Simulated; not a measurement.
System: CaSe, space group F-43m (No. 216).

Starting cell:
```
Se Ca
1.0
     0.00000    3.30000    3.30000
     3.30000    0.00000    3.30000
     3.30000    3.30000    0.00000
Se Ca
1 1
Direct
  0.25000 0.25000 0.25000
  0.00000 0.00000 0.00000
```

Method: plane-wave DFT, no spin polarisation; energies at scaled volumes of the given cell, shape and fractions fixed, counted from the fit's minimum, third-order Birch-Murnaghan fit. Level: PBE.

- k mesh: 7×7×7
- occupations: Fermi–Dirac
- smearing width: 0.05 eV
- potentials: built-in PAW
- wave cutoff: 420 eV
- density cutoff: 1680 eV

What does the calculation give for the energy and pressure against volume? The volume takes the values 33.78, 34.50, 35.22, 35.94, 36.66, 37.37, 38.09 Å³/atom.

A third-order Birch–Murnaghan fit gives V0 = 35.75 Å³/atom, B0 = 32.6 GPa and B′ = 4.0. The energy is 12.10 meV/atom at volume 33.78 Å³/atom and 14.07 meV/atom at 38.09 Å³/atom; the lowest computed point is at volume 35.94 Å³/atom (0.10 meV/atom), in a single well. The pressure falls from 2.07 GPa at volume 33.78 Å³/atom to −1.82 GPa at 38.09 Å³/atom, and changes sign near 35.75 Å³/atom.

```
volume (Å³/atom)  energy (meV/atom)  pressure (GPa)
           33.78              12.10            2.07
           34.50               4.71            1.24
           35.22               0.82            0.50
           35.94               0.10           -0.17
           36.66               2.25           -0.78
           37.37               6.98           -1.33
           38.09              14.07           -1.82
```

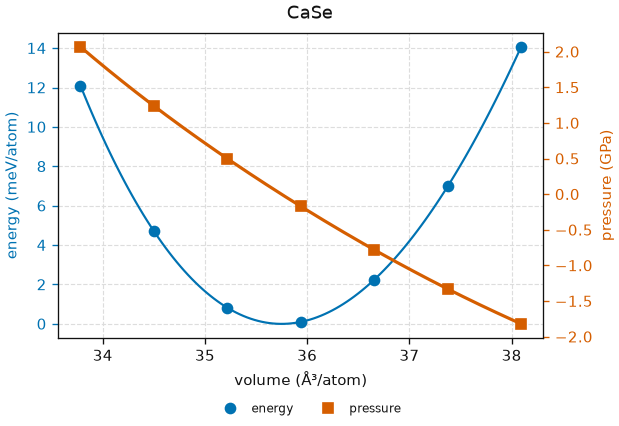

Time and hardware: the PBE equation of state behind this (2 atoms in its input) took 8.5 s on 2 threads of Arm Neoverse V2. The host was shared, and the program was a development build.
